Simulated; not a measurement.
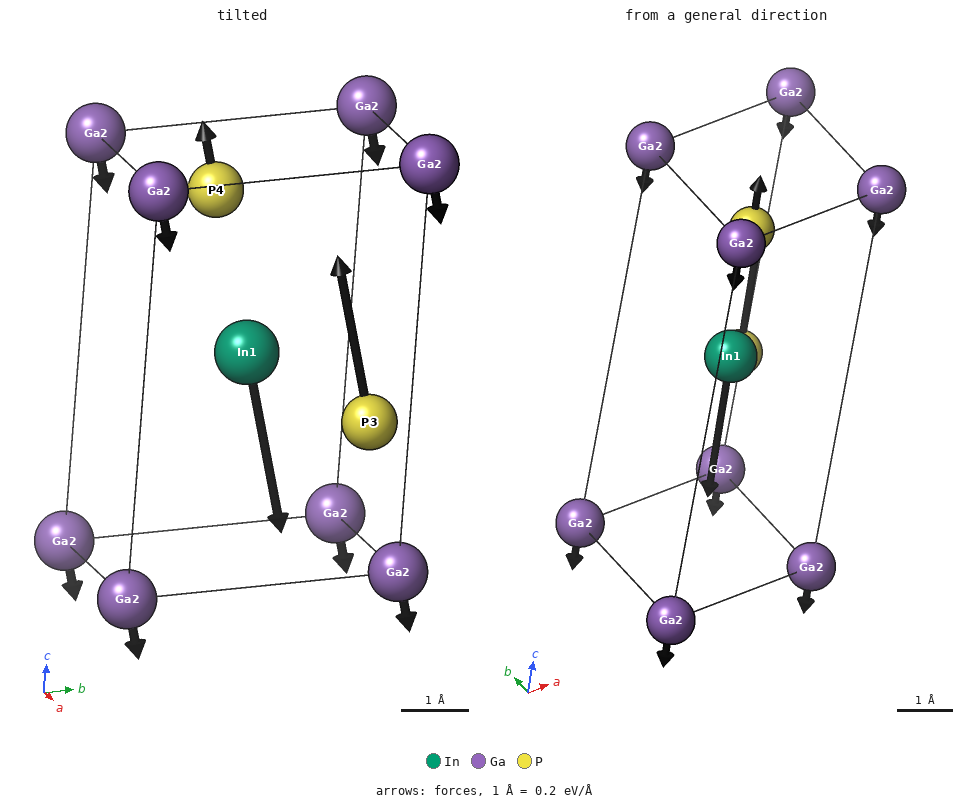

The figure gives a spheres-only picture of the atoms, viewed slightly off an axis and from a general direction. The lines enclose the cell (the run's own, in a reduced setting); boundary atoms appear with their images. The arrows are the computed forces on the atoms.

System: InGaP₂. Computational set-up: DFT r2SCAN, scalar-relativistic, plane waves, PAW, 500 eV cutoff, k-points about 0.14 Å⁻¹ apart, Gaussian smearing of 0.05 eV, no spin polarisation.

> Judging by the arrows, is the geometry relaxed?

No. The atoms still feel forces of up to about 0.48 eV/Å, far above a usual threshold of 0.01 to 0.03 eV/Å.

> What is the average force on each element?

Mean magnitudes: about In 0.48 eV/Å, Ga 0.11 eV/Å, P 0.29 eV/Å.

Provenance: a structure listed in the Materials Project. The cell was then strained or its atoms displaced on purpose. It was run through an electronic-structure code as a DFT input.

Run time: the r2SCAN single point behind this (4 atoms in its input) took 1.8 min of wall time on one thread of Intel Xeon at 2.7 GHz, with a peak memory of 0.88 GiB. The host was shared, and the program was a development build.
